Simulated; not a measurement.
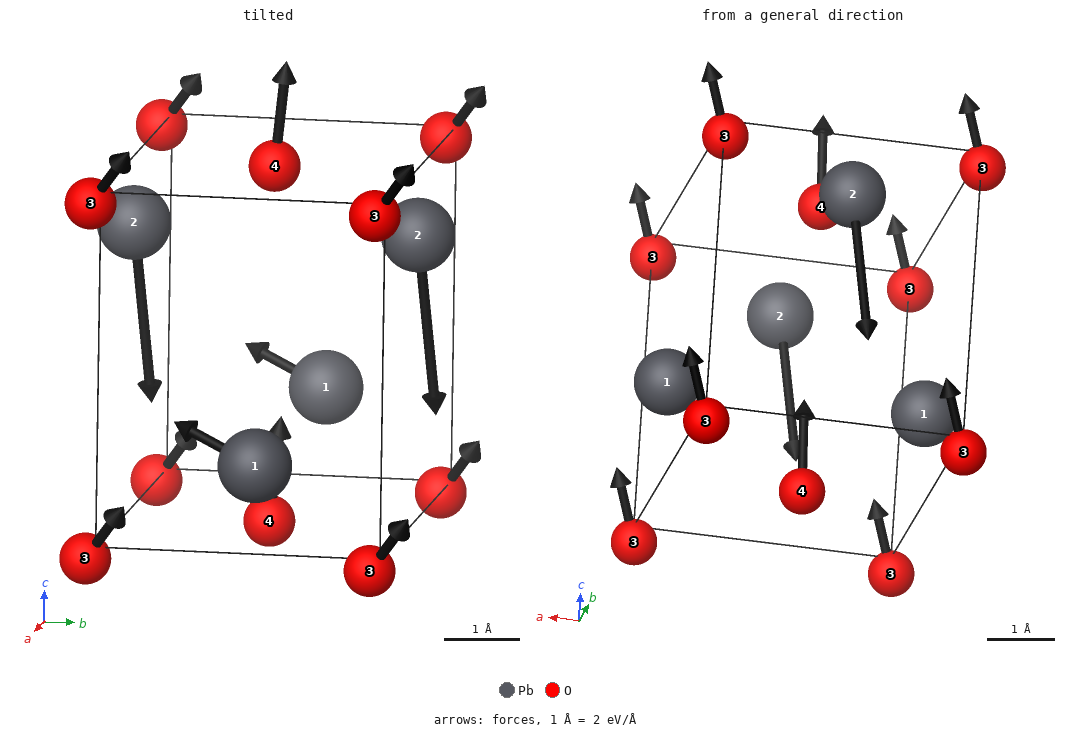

We look at a spheres-only model of the crystal slightly off an axis and from a general direction. One simulation cell is framed, with atoms on its boundary repeated. The arrows are the computed forces on the atoms.

System: PbO. Electronic-structure method: unnamed code, DFT PBE, scalar-relativistic, plane waves, PAW. Parameters: a kinetic-energy cutoff of 420 eV, an 8×8×6 grid in reciprocal space, Gaussian smearing of 0.02 eV, no spin polarisation.

**Do the forces show a relaxed structure?**

No. The atoms still feel forces of up to about 4.2 eV/Å, far above a usual threshold of 0.01 to 0.03 eV/Å.

**Find the atom with the largest force.**

Pb2, about 4.2 eV/Å.

**How large is the mean force on each element?**

Mean magnitudes: about Pb 3 eV/Å, O 2 eV/Å.

Origin of the cell: a measured structure from the Crystallography Open Database. The cell was then strained or its atoms displaced on purpose. The program was used for an electronic-structure calculation on it.

Cost: the PBE single point behind this (4 atoms in its input) took 64 s on one thread (processor not recorded). Command: `dft run input.yaml --threads 1 --pin off --max-ram 1331MiB --backend cpu --events-out ev --progress --plain --runs-dir out`. The program was a development build.
